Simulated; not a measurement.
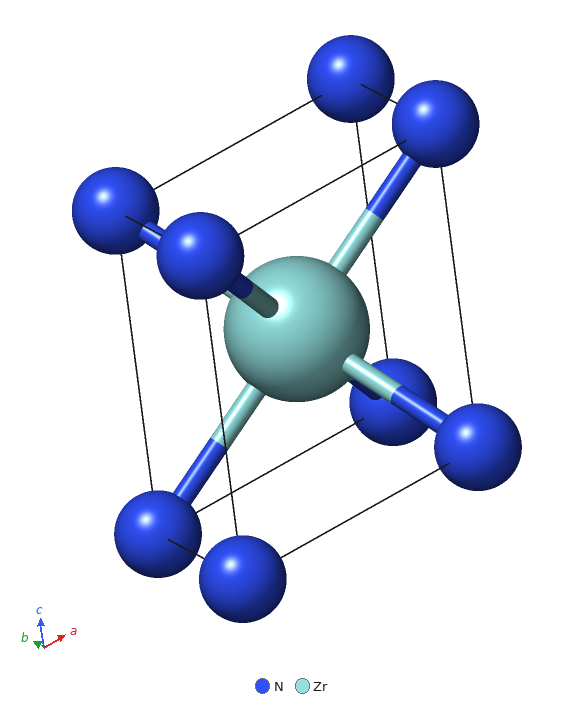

Ball-and-stick model, viewed slightly off an axis. Thin lines show the simulation cell, with boundary atoms drawn in all their periodic places.

```
CELL_PARAMETERS angstrom
0.00000 2.28636 2.28636
2.28636 0.00000 2.28636
2.28636 2.28636 0.00000
ATOMIC_POSITIONS crystal
N 0.00000 0.00000 0.00000
Zr 0.50000 0.50000 0.50000
```

Computational set-up: DFT, PAW plane waves, r2SCAN, a basis cut at 500 eV, k-grid 13×13×13, Methfessel-Paxton smearing of 0.13 eV, no spin polarisation.

> How are the electrons shared out in a Bader analysis?

Zr +1.98 e; N -1.98 e.

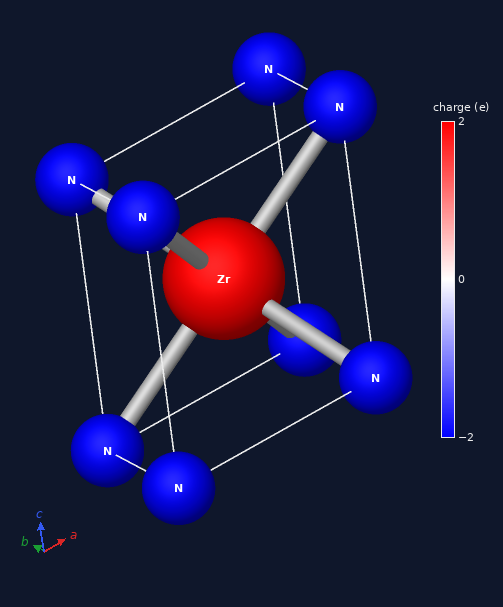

The atoms coloured by those charges.

The picture shows a structure as deposited in the Crystallography Open Database, scaled to 98.2 % of the listed volume; the geometry isn't optimised. It went into a calculation with the program.

The run behind this (2 atoms in its input) needed 12 s of wall time on one thread (processor not recorded). The program was a development build.
